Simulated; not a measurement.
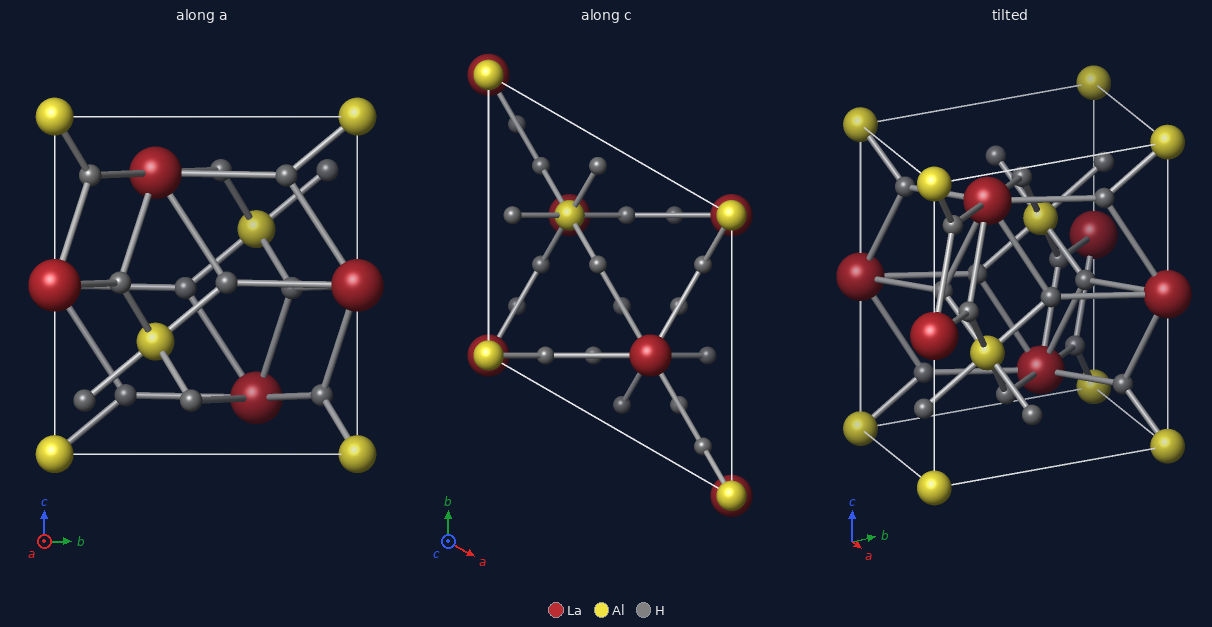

The crystal in a ball-and-stick representation, seen along the a axis, along the c axis and slightly off an axis. The lines enclose the conventional unit cell; boundary atoms appear with their images.

The cell is given by a = 6.516 Å, b = 6.516 Å, c = 6.291 Å, α = 90.00°, β = 90.00°, γ = 120.00°.

Bonds shown: Al–H up to 2.08 Å, H–La up to 3.07 Å (cut-off distances).

Q: What is the formula of the compound?

A: LaAlH6. The cell holds 3 La, 3 Al, 18 H, counting shared atoms by their share.

Q: Which crystal system and lattice type is this?

A: Rhombohedral (trigonal R) lattice; the crystal system is trigonal.

Q: How many neighbours does H have, and of what kind?

A: Two La and one Al (about 2.4 Å to La, 1.7 Å to Al).

Q: What lies around Al?

A: Six H in a distorted octahedral arrangement at about 1.7 Å.

Q: Describe the connectivity.

A: The bonds build a three-dimensional framework.

The structure was taken from a structure listed in the Materials Project. Earlier steps of the study may have refined or changed the cell and positions. It was run through an electronic-structure code as a DFT input.

Run time: the PBE single point behind this (8 atoms in its input) took 1.3 s (wall time) on one thread of Intel Xeon 6975P-C (Granite Rapids), with a peak memory of 0.41 GiB. Command: `dft run input.yaml --threads 1 --pin off --max-ram 2048MiB --backend cpu --events-out ev --progress --plain --runs-dir out`. The host was shared, so the time is rough. The program was a development build.
